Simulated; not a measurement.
**Geometry relaxation, with input and output: LaF₃**

LaF₃ (8 atoms in the cell), computed with DFT PBE, scalar-relativistic, plane waves, PAW, no spin polarisation.

The structure comes from a database or a generator, so it may or may not be a known phase. Figures and captions count atoms from 1; the log counts them from 0 in places.

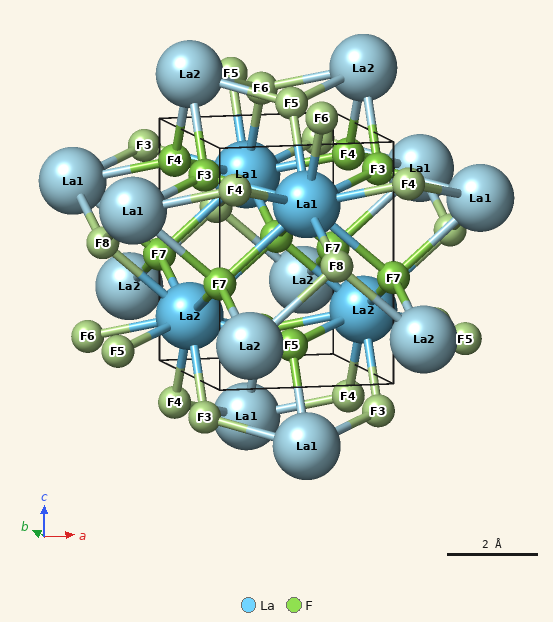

Fig. 1: The structure as given in the input (ball-and-stick view of the cell of the calculation, seen slightly off an axis; neighbours outside the cell are drawn fainter; atoms are numbered from 1 in the order of the input).

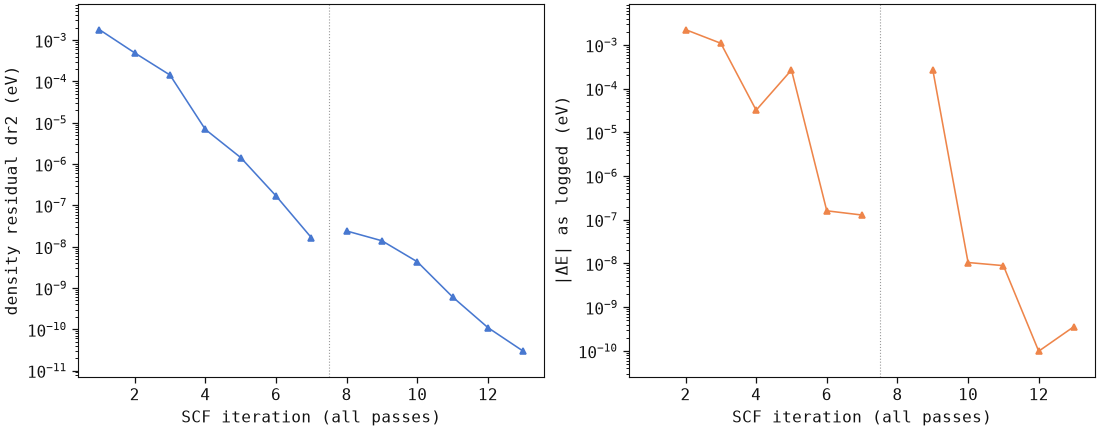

Fig. 2: Convergence of the self-consistent field: density residual dr2 and size of the energy change against the SCF iteration. The dotted lines part the SCF passes of the relaxation: geometry steps, rejected trials and re-solves on a re-selected basis. The passes take 7 and 6 iterations.

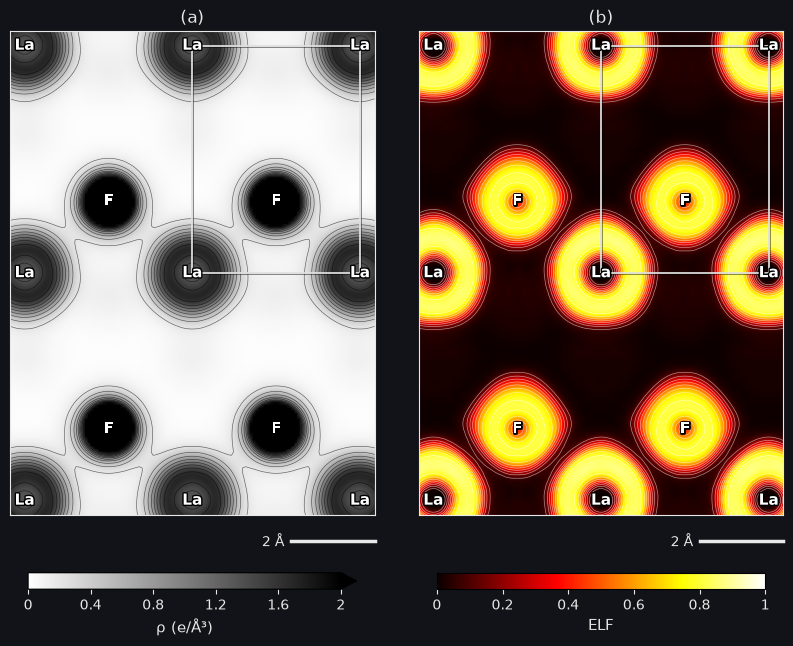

Fig. 3: (a) valence electron density; (b) electron localisation function on the (010) plane of the conventional cell. La–F (2.65 Å): ρ at the midpoint is about 0.25 e/Å³, with its minimum of 0.21 e/Å³ about 1.5 Å from La; the ELF is about 0.15 at the midpoint, which marks a closed-shell, largely ionic contact. Away from the nuclei the density in this plane falls to 0.02 e/Å³ at its lowest. The strong features right at La lie inside the PAW spheres (semicore, d or f shells) and say nothing about bonding. In a PAW calculation such maps are meaningful between the atoms, not at the nuclei.

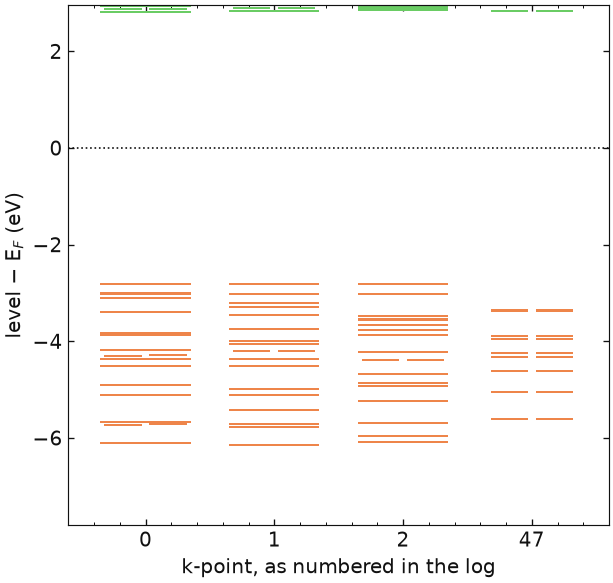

Fig. 4: Kohn–Sham levels near the Fermi level (dotted) at the few k-points that the log prints; levels within 0.02 eV of each other stand side by side. Among these points the highest filled and lowest empty levels are 5.63 eV apart, which is the gap on the mesh.

These pictures come from the run below.

### The input
```yaml
crystal:
  lattice:
    - [4.0186967264, 0.0, 0.0]
    - [0.0, 5.1290767115, 0.0]
    - [0.0, 0.0, 5.4515445541]
  atoms:
    - { symbol: La, position: [0.5, 0.0, 0.7552131712] }
    - { symbol: La, position: [0.0, 0.5, 0.2447868288] }
    - { symbol: F, position: [0.0, 0.2504805174, 0.857395791] }
    - { symbol: F, position: [0.0, 0.7495194826, 0.857395791] }
    - { symbol: F, position: [0.5, 0.2495194826, 0.142604209] }
    - { symbol: F, position: [0.5, 0.7504805174, 0.142604209] }
    - { symbol: F, position: [0.0, 0.0, 0.439158261] }
    - { symbol: F, position: [0.5, 0.5, 0.560841739] }
basis:
  ecutwfc: 420
kpoints:
  mp_grid: { grid: [6, 6, 4] }
hamiltonian:
  xc: pbe
scf:
  occupations: { method: gaussian, width: 0.02 }
output:
  forces: true
  stress: true
  eigenvalues: true
  write_density: true
  write_potential: true
  elf: true
  volumetric_format: npy
relax:
  adjacent_minimum: "off"
  f_tol: 0.01
  max_steps: 80
  cell: { stress_tol: 0.05 }
```

Launched with:
```bash
dft run input.yaml --threads 1 --pin off --max-ram 2560MiB --backend cpu --events-out ev --progress --plain --runs-dir out
```

### What the program printed
```
Engine: dft, x86_64-unknown-linux-gnu
Pseudopotentials: kind: paw
Pseudopotential: La, paw, valence charge 11, recommended cutoff 420 eV (normal), La.paw
Pseudopotential: F, paw, valence charge 7, recommended cutoff 420 eV (normal), F.paw
Functional definition: PBE
  parameter kappa = 0.804
  parameter beta = 0.06672455060314922
  exchange = pbe_x(kappa = kappa, mu = beta*pi^2/3)
  correlation = pbe_c(beta = beta)
Crystal: 8 atoms, lattice volume = 112.368 Å³
Basis set: ecut = 420 eV, 2195 PW (Γ), exchange–correlation on 54×72×80 points (8 copies of the dense FFT grid, shifted against one another)
Bands: 40, of which v1, the nominal top of the filled ones, is band 32 counted from 1 (31 counted from 0)
Symmetry: 8 space group operations
Space group: Pmmn (ITA 59), of the structure as read, at distance tolerance 4.8e-5 Å
k-points: 48 of 144
Non-local potential: La, projectors of the file, l = 0: 3, l = 1: 2, l = 2: 2, l = 3: 3
Non-local potential: F, projectors of the file, l = 0: 2, l = 1: 2, l = 2: 1
PAW form: soft (Blöchl's): semilocal exchange-correlation on the pseudo side does not see the compensation charge
PAW one-centre angular grid: La, 590 points (default); XC on 64 Gauss nodes
PAW one-centre angular grid: F, 110 points (default); XC on 64 Gauss nodes
Initial density: superposition of atomic densities (neutral atoms: chi_scale 0, normalization atom), corrected by the library's trained network
Initial wavefunctions: pseudopotential atomic-orbital guess
Functional: x = pbe(κ = 0.804, μ = 0.2195149727645171), c = pbe(β = 0.06672455060314922)
SCF iter   1: F=—  HF=-17366.065769 eV  |F-HF|=—  |Δ(HF+E_count)|=         —  Δρ=2.03e-3  dr2=1.80e-3  ethr=1.77e-3  ⟨swp⟩=4.2  Hψ=7316  notcnv=0
preconditioner: auto → Resta (q_TF=auto, 2.484 Å⁻¹)  ε∞=5.2  [insulator: Δε(μ)=5.628 eV  Ē_g=13.186 eV  σ=0.020 eV  W_gap=1.00  n_scr=30 (ndim 8)  ℏωp=27.1 eV  f_vac=0.029  D(μ)=0.00/eV (n_scr^D=0)  ε∞_Penn≈5.2]
SCF iter   2: F=—  HF=-17366.068009 eV  |F-HF|=—  |Δ(HF+E_count)|=   2.24e-3  Δρ=1.09e-3  dr2=4.92e-4  ethr=2.81e-6  ⟨swp⟩=2.5  Hψ=4260  notcnv=0
SCF iter   3: F=—  HF=-17366.069096 eV  |F-HF|=—  |Δ(HF+E_count)|=   1.09e-3  Δρ=4.39e-4  dr2=1.43e-4  ethr=7.68e-7  ⟨swp⟩=2.0  Hψ=3236  notcnv=0
SCF iter   4: F=—  HF=-17366.069128 eV  |F-HF|=—  |Δ(HF+E_count)|=   3.21e-5  Δρ=7.98e-5  dr2=6.90e-6  ethr=2.24e-7  ⟨swp⟩=2.0  Hψ=3158  notcnv=0
SCF iter   5: F=—  HF=-17366.068861 eV  |F-HF|=—  |Δ(HF+E_count)|=   2.67e-4  Δρ=4.15e-5  dr2=1.44e-6  ethr=1.08e-8  ⟨swp⟩=2.0  Hψ=3414  notcnv=0
SCF iter   6: F=—  HF=-17366.068861 eV  |F-HF|=—  |Δ(HF+E_count)|=   1.60e-7  Δρ=1.52e-5  dr2=1.70e-7  ethr=2.24e-9  ⟨swp⟩=2.0  Hψ=3352  notcnv=0
SCF iter   7: F=-17366.068861 eV  HF=-17366.068861 eV  |F-HF|=1.62e-8  |Δ(HF+E_count)|=   1.28e-7  Δρ=3.91e-6  dr2=1.66e-8  ethr=1.56e-10  ⟨swp⟩=9.8  Hψ=13456  notcnv=0
SCF 1 converged in 7 iterations: F = -17366.068861 eV  dr2 = 1.66e-8
  greatest PAW one-centre occupation: 0.974 electrons in one spin orbital (limit 2), on the La atom at site 1 (counted from 0), in its partial waves of l = 0
relax step   1: F+E_penalty+E_count = -17366.06886145 eV  Δ(F+E_penalty+E_count) = +0.000e0 eV  max|allowed force component| = 1.599e-3 eV/Å  Δτ_max = 0.0000 Å  P = +0.003 GPa  Ω = 112.368 Å³  (7 SCF iters, dr2 threshold 1.00e-7 eV, accepted)
Initial density: handed on by an earlier stage of this run
Initial wavefunctions: pseudopotential atomic-orbital guess (no wavefunctions were taken with the density)
iter 1 solved again at ethr=2.56e-8 eV; its pass at ethr=3.10e-3 eV (dr2=1.64e-5 eV) is discarded
SCF iter   1: F=—  HF=-17366.069134 eV  |F-HF|=—  |Δ(HF+E_count)|=         —  Δρ=6.18e-6  dr2=2.40e-8  ethr=2.56e-8  ⟨swp⟩=4.2  Hψ=14144  notcnv=0
preconditioner: auto → Resta (q_TF=auto, 2.484 Å⁻¹)  ε∞=5.2  [insulator: Δε(μ)=5.628 eV  Ē_g=13.174 eV  σ=0.020 eV  W_gap=1.00  n_scr=30 (ndim 8)  ℏωp=27.1 eV  f_vac=0.027  D(μ)=0.00/eV (n_scr^D=0)  ε∞_Penn≈5.2]
SCF iter   2: F=—  HF=-17366.068861 eV  |F-HF|=—  |Δ(HF+E_count)|=   2.73e-4  Δρ=4.18e-6  dr2=1.39e-8  ethr=3.74e-11  ⟨swp⟩=3.0  Hψ=4542  notcnv=0
SCF iter   3: F=—  HF=-17366.068861 eV  |F-HF|=—  |Δ(HF+E_count)|=   1.05e-8  Δρ=2.37e-6  dr2=4.32e-9  ethr=2.17e-11  ⟨swp⟩=2.0  Hψ=2890  notcnv=0
SCF iter   4: F=—  HF=-17366.068861 eV  |F-HF|=—  |Δ(HF+E_count)|=   8.91e-9  Δρ=7.32e-7  dr2=6.07e-10  ethr=6.75e-12  ⟨swp⟩=2.0  Hψ=3360  notcnv=0
SCF iter   5: F=—  HF=-17366.068861 eV  |F-HF|=—  |Δ(HF+E_count)|=  9.82e-11  Δρ=5.49e-7  dr2=1.10e-10  ethr=1.00e-12  ⟨swp⟩=2.0  Hψ=3387  notcnv=0
SCF iter   6: F=-17366.068861 eV  HF=-17366.068861 eV  |F-HF|=6.55e-11  |Δ(HF+E_count)|=  3.60e-10  Δρ=2.45e-7  dr2=2.95e-11  ethr=1.00e-12  ⟨swp⟩=5.2  Hψ=8312  notcnv=0
SCF 2 converged in 6 iterations: F = -17366.068861 eV  dr2 = 2.95e-11
relax step   2: F+E_penalty+E_count = -17366.06886146 eV  Δ(F+E_penalty+E_count) = -5.610e-9 eV  max|allowed force component| = 1.714e-3 eV/Å  Δτ_max = 0.0000 Å  P = +0.003 GPa  Ω = 112.368 Å³  stress off target by 9.84e-3 GPa  SCF on the basis re-selected at this cell (its energy is not comparable with the rows above)  (6 SCF iters)
basis re-selected at this cell: Δ(F+E_penalty+E_count) = -5.610e-9 eV, ΔP = +0.000 GPa vs the last step (what re-selecting the basis moved, of the pressure what is left beyond the Pulay correction that the steps carried, after the strain that the cell walked since its last selection, with what the two solves' SCF thresholds leave and, on support functions, any second-order correction that the steps lacked; it is no measure of the basis error at this ecutwfc). This SCF's stress stands 9.84e-3 GPa from its target on what of the cell is left free (relax.cell.stress_tol is 5.00e-2 GPa) and its largest allowed force component is 1.71e-3 eV/Å (relax.f_tol is 1.00e-2 eV/Å): within both
SCF converged after 6 iterations
Free energy (F): -17366.068861 eV
Harris-Foulkes:  -17366.068861 eV  (|F-HF|=6.55e-11)
Internal energy: -17366.068861 eV  (E = F + TS)
E sigma→0 (E₀):  -17366.068861 eV
Fermi energy:    8.761331 eV
--- Per-component energies (eV) ---
  E_band       = -179.458079
  E_kinetic    = 1621.755142
  E_local      = -3834.030088  (includes V_loc(G=0)·N_el)
  E_nonlocal   = 631.581318
  E_hartree    = 1418.525327
  E_xc         = -759.425014
  E_vxc        = -911.108132  (∫ρ·V_xc dr)
  E_paw        = -12036.349809  (= ΣΔE_a)
  E_vpaw       = -524.719197  (= ΣTr[D̂ρ^β])
  E_aug_tail   = 0.012472  (compensation charges beyond the density's cutoff)
  E_ewald      = -4408.138208
  E_smearing   = -0.000000  (= −TS)
  E_closure    = 0.000000  (closes the sum)
  Σ components = -17366.068861   (vs F -17366.068861, Δ=0.00e0)
--- Forces (eV/Å), atoms counted from 1 ---
  atom   1  La     0.00000000     0.00000000     0.00171387
  atom   2  La     0.00000000     0.00000000    -0.00171387
  atom   3  F      0.00000000     0.00004738    -0.00058163
  atom   4  F     -0.00000000    -0.00004738    -0.00058163
  atom   5  F      0.00000000    -0.00004738     0.00058163
  atom   6  F     -0.00000000     0.00004738     0.00058163
  atom   7  F      0.00000000     0.00000000     0.00025945
  atom   8  F      0.00000000     0.00000000    -0.00025945
  max |Σ_I F_I| component: 3.25e-19 eV/Å
--- Stress (GPa, compression-positive) ---
       -0.000625       0.000000       0.000000
        0.000000      -0.001339       0.000000
        0.000000       0.000000       0.009845
  P = ⅓ Tr σ = 0.0026 GPa (0.026 kbar)
--- Band table (eV; the first three rows and the last of 48) ---
  k-point 0: bands = ["-23.1761", "-23.0201", "-14.5115", "-14.4162", "-14.1369", "-13.8562", "-13.7536", "-13.7262", "-6.8081", "-6.6041", "-6.5548", "-6.5372", "-6.3988", "-6.2474", "2.6556", "3.0331", "3.0429", "3.0947", "3.6395", "3.8563", "4.2516", "4.3953", "4.4598", "4.4758", "4.5767", "4.8920", "4.9349", "5.3570", "5.6629", "5.7343", "5.7660", "5.9400", "11.5751", "11.6457", "11.6463", "11.7055", "11.7410", "11.7475", "11.8093", "11.8100"]
  k-point 1: bands = ["-23.1578", "-23.0376", "-14.5247", "-14.4100", "-14.2118", "-13.7832", "-13.7451", "-13.7307", "-6.7747", "-6.6421", "-6.5896", "-6.5709", "-6.3767", "-6.1750", "2.6109", "2.9827", "3.0463", "3.3343", "3.6556", "3.7784", "4.2410", "4.3984", "4.5504", "4.5559", "4.6976", "4.7639", "5.0213", "5.2959", "5.4647", "5.5586", "5.7286", "5.9463", "11.5945", "11.6521", "11.6657", "11.7181", "11.7480", "11.7545", "11.7973", "11.8015"]
  k-point 2: bands = ["-23.1309", "-23.0636", "-14.5380", "-14.4038", "-14.2657", "-13.7564", "-13.7352", "-13.7116", "-6.7219", "-6.7078", "-6.6238", "-6.5750", "-6.3546", "-6.1244", "2.6685", "2.8027", "3.0598", "3.5303", "3.8257", "3.9030", "4.0750", "4.3733", "4.3787", "4.5346", "4.8877", "4.9893", "5.0902", "5.1968", "5.2248", "5.2785", "5.7441", "5.9476", "11.6140", "11.6573", "11.6904", "11.7283", "11.7502", "11.7702", "11.7889", "11.7981"]
  k-point 47: bands = ["-23.0125", "-23.0125", "-14.5298", "-14.5298", "-14.2277", "-14.2277", "-13.8123", "-13.8123", "-6.6696", "-6.6696", "-6.5974", "-6.5974", "-6.1768", "-6.1768", "3.1595", "3.1595", "3.7038", "3.7038", "4.1440", "4.1440", "4.4272", "4.4272", "4.5132", "4.5132", "4.8028", "4.8028", "4.8665", "4.8665", "5.3763", "5.3763", "5.4122", "5.4122", "11.5940", "11.5940", "11.7303", "11.7303", "11.7670", "11.7670", "11.7781", "11.7781"]
--- Relaxed structure (1 steps of the walk, 1 accepted, 1 SCFs on fresh bases) ---
  F+E_penalty+E_count = -17366.06886146 eV   max|allowed force component| = 1.714e-3 eV/Å   (the final SCF, on the basis selected at the relaxed cell)
  cell:  # Å, volume = 112.3683 Å³
    - [4.0186967264, 0.0, 0.0]
    - [0.0, 5.1290767115, 0.0]
    - [0.0, 0.0, 5.4515445541]
  atoms:
    - { symbol: La, position: [0.5, 0.0, 0.7552131712] }
    - { symbol: La, position: [0.0, 0.5, 0.24478682880000002] }
    - { symbol: F, position: [0.0, 0.2504805174, 0.857395791] }
    - { symbol: F, position: [0.0, 0.7495194826, 0.857395791] }
    - { symbol: F, position: [0.5, 0.24951948260000004, 0.142604209] }
    - { symbol: F, position: [0.5, 0.7504805174, 0.142604209] }
    - { symbol: F, position: [0.0, 0.0, 0.439158261] }
    - { symbol: F, position: [0.5, 0.5, 0.560841739] }
```

### Trajectory as extended XYZ (Å, eV, eV/Å), 2 frames, from step=1 to step=2
```
8
Lattice="4.0187 0.0000 0.0000 0.0000 5.1291 0.0000 0.0000 0.0000 5.4515" Properties=species:S:1:pos:R:3:forces:R:3 step=1 energy=-17366.06886 pressure_GPa=0.00
La    2.0093    0.0000    4.1171    0.0000   0.0000   0.0016
La    0.0000    2.5645    1.3345    0.0000   0.0000  -0.0016
F     0.0000    1.2847    4.6741    0.0000   0.0000  -0.0006
F     0.0000    3.8443    4.6741    0.0000   0.0000  -0.0006
F     2.0093    1.2798    0.7774    0.0000   0.0000   0.0006
F     2.0093    3.8493    0.7774    0.0000   0.0000   0.0006
F     0.0000    0.0000    2.3941    0.0000   0.0000   0.0003
F     2.0093    2.5645    3.0575    0.0000   0.0000  -0.0003
8
Lattice="4.0187 0.0000 0.0000 0.0000 5.1291 0.0000 0.0000 0.0000 5.4515" Properties=species:S:1:pos:R:3:forces:R:3 step=2 energy=-17366.06886 pressure_GPa=0.00
La    2.0093    0.0000    4.1171    0.0000   0.0000   0.0017
La    0.0000    2.5645    1.3345    0.0000   0.0000  -0.0017
F     0.0000    1.2847    4.6741    0.0000   0.0000  -0.0006
F     0.0000    3.8443    4.6741    0.0000   0.0000  -0.0006
F     2.0093    1.2798    0.7774    0.0000   0.0000   0.0006
F     2.0093    3.8493    0.7774    0.0000   0.0000   0.0006
F     0.0000    0.0000    2.3941    0.0000   0.0000   0.0003
F     2.0093    2.5645    3.0575    0.0000   0.0000  -0.0003
```

### Summary

```csv
quantity,value
outcome,converged
space group (tolerance 0.01 Å),Pmmn (59)
electrons treated,64
free energy,−17366.0689 eV
Fermi energy,8.761 eV
gap on the k-point mesh,5.63 eV
pressure,0.00 GPa
final volume,112.37 Å³
largest force (length of the vector) at the end,0.002 eV/Å
final cell,"a = 4.019 Å, b = 5.129 Å, c = 5.452 Å, α = 90.00°, β = 90.00°, γ = 90.00°"
hardware,"1 thread of Intel Xeon @ 2.50GHz (Skylake/Cascade Lake), 12 GiB of memory available, shared host"
wall time,31 s
peak memory,0.54 GiB
```
